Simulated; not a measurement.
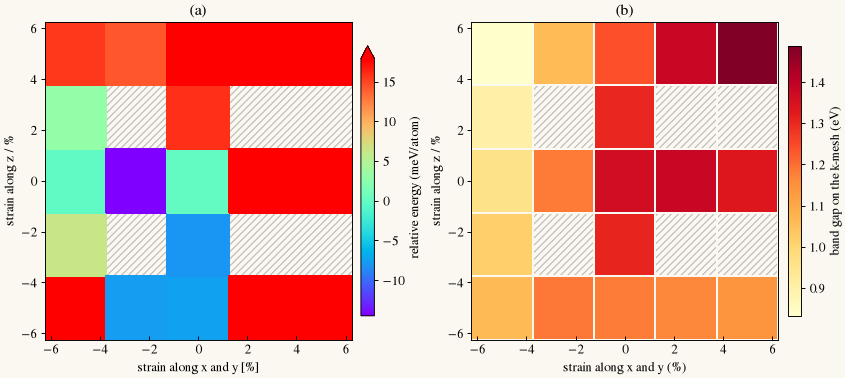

LiScS2 (R-3m, No. 166; 4 atoms in the cell). The cell is strained homogeneously, by one strain along x and y and another along z, with fractional coordinates fixed (x along [1 0 0], z along [0 0 1] of the conventional cell). The first coordinate is: strain along x and y; the second: strain along z. The scan uses a 5 × 5 grid. At 6 points there is no value. Energies: meV/atom, counted from the unstrained cell. The reference cell is the one listed in the database, not relaxed at this level. Theory: DFT LDA, scalar-relativistic, plane waves, PAW. Settings: cutoff 420 eV, k-mesh 9×9×9, gaussian smearing 0.05 eV, no spin polarisation.

Panel (a) is the energy; panel (b) is the computed band gap on the k-mesh, in eV.

In the figure: one coloured cell a grid point, one colour for all values above the top of the scale, hatched blanks where no value was computed.

Q: How does the band gap on the k-mesh vary over the map, and what is it at the lowest grid point?

A: It runs from 0.83 eV at strain along x and y = −5.0 %, strain along z = 5.0 % to 1.49 eV at strain along x and y = 5.0 %, strain along z = 5.0 %. At the lowest grid point, strain along x and y = −2.5 %, strain along z = 0.0 %, it is 1.18 eV.

```csv
"strain along z ↓, strain along x and y →",−5.0,−2.5,0.0,2.5,5.0
5.0,0.83,1.06,1.24,1.38,1.49
2.5,0.90,–,1.31,–,–
0.0,0.96,1.18,1.36,1.39,1.34
−2.5,1.02,–,1.31,–,–
−5.0,1.06,1.19,1.18,1.17,1.14
```
